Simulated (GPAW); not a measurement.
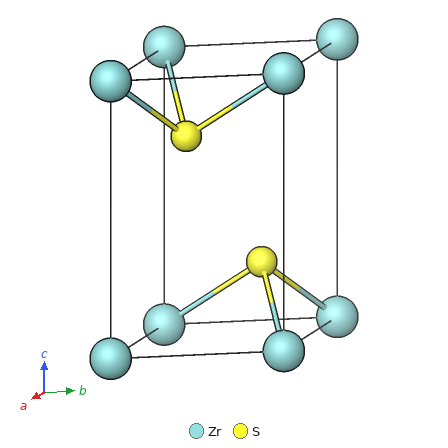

System: ZrS₂, space group P-3m1 (No. 164). The picture shows the cell.

Starting cell:
```
CELL_PARAMETERS angstrom
3.65191 0.00000 0.00000
-1.82595 3.16264 0.00000
0.00000 0.00000 5.83633
ATOMIC_POSITIONS crystal
Zr 0.00000 0.00000 0.00000
S 0.33333 0.66667 0.24861
S 0.66667 0.33333 0.75139
```

How it was computed, with GPAW 26.7.0: PAW DFT in plane waves, on a grid or in atomic orbitals, no spin polarisation; elastic constants in Voigt order on the axes of the given cell. Level: PW91 with D4.

k mesh 7×7×4; occupations Fermi–Dirac; smearing width 0.05 eV; potentials PAW data sets made by gpaw setup for the functional; wave cutoff 600 eV; read at relaxed cell; program settings basis pw, grid held yes.

The cell shown is the relaxed one, at which the result was read.

Describe the result: the sound velocities against the direction of travel in the xy, xz and yz planes, from the elastic constants and the density.

Along x the longitudinal wave runs at 5.95 km/s and the transverse ones at 3.79 and 1.48 km/s; along y the longitudinal wave runs at 5.95 km/s and the transverse ones at 3.78 and 1.49 km/s; along z the longitudinal wave runs at 2.90 km/s and the transverse ones at 1.49 and 1.49 km/s; along x + y they run at 5.95, 3.78 and 1.48 km/s (density 3.83 g/cm³). Over all directions E runs from 24 to 130 GPa, a ratio of 5.4, a strong anisotropy. E is 129 GPa along x, 129 GPa along y and 32 GPa along z, and 29 GPa along the body diagonal x + y + z. The Hill averages are K = 34 GPa and G = 24 GPa; K/G = 1.42.

Stiffness matrix C (GPa), Voigt order:
|  | xx | yy | zz | yz | xz | xy |
| --- | --- | --- | --- | --- | --- | --- |
| xx | 135.3 | 26.0 | 6.1 | −2.5 | 0.0 | 0.0 |
| yy | 26.0 | 135.3 | 6.1 | 2.5 | 0.0 | 0.0 |
| zz | 6.1 | 6.1 | 32.1 | 0.0 | 0.0 | 0.0 |
| yz | −2.5 | 2.5 | 0.0 | 8.5 | 0.0 | 0.0 |
| xz | 0.0 | 0.0 | 0.0 | 0.0 | 8.5 | −2.5 |
| xy | 0.0 | 0.0 | 0.0 | 0.0 | −2.5 | 54.7 |

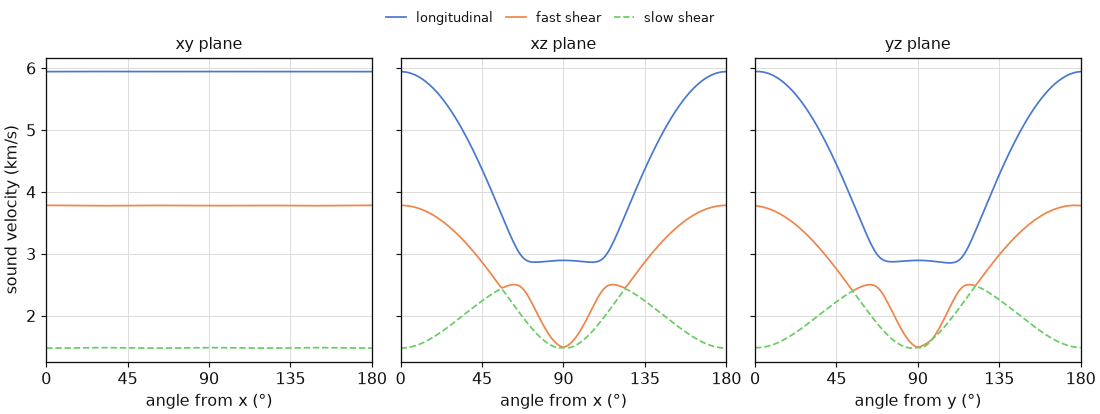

Cost: the PW91+D4 elastic-constant run behind this (3 atoms in its input) took 18 min (wall time) on one thread of Intel Xeon at 2.6 GHz (Ice Lake). The host was shared with other jobs, which can slow a run.
